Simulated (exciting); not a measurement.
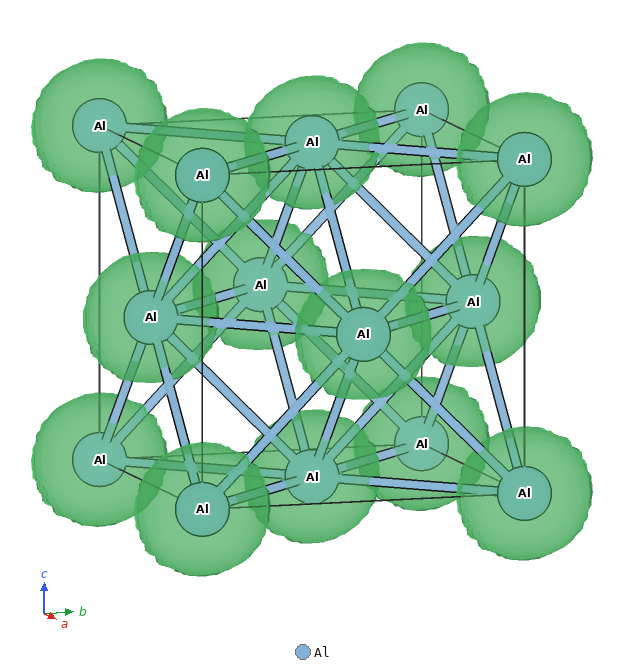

Figure 1: Al. Isosurface of the total electron density at 0.3 e/Å³ (green), seen slightly off an axis. Sticks mark near contacts.

Space group Fm-3m.

Computed with Kohn-Sham DFT of a periodic cell, RPBE with TS, all-electron LAPW+lo, shipped species files in exciting.

The calculation treats all electrons.

### Which contacts does the surface bridge?

At this value the density breaks into separate islands. It bridges none of the near contacts. It is pinched off along the shortest Al–Al (2.86 Å) contacts. On the grid the lowest density along these lines, outside the cores, is 0.2 e/Å³ (Al–Al, 2.86 Å).

The exciting run behind this needed 37 s of wall time on one thread of Arm Neoverse V1. The host was shared, so the time is rough.
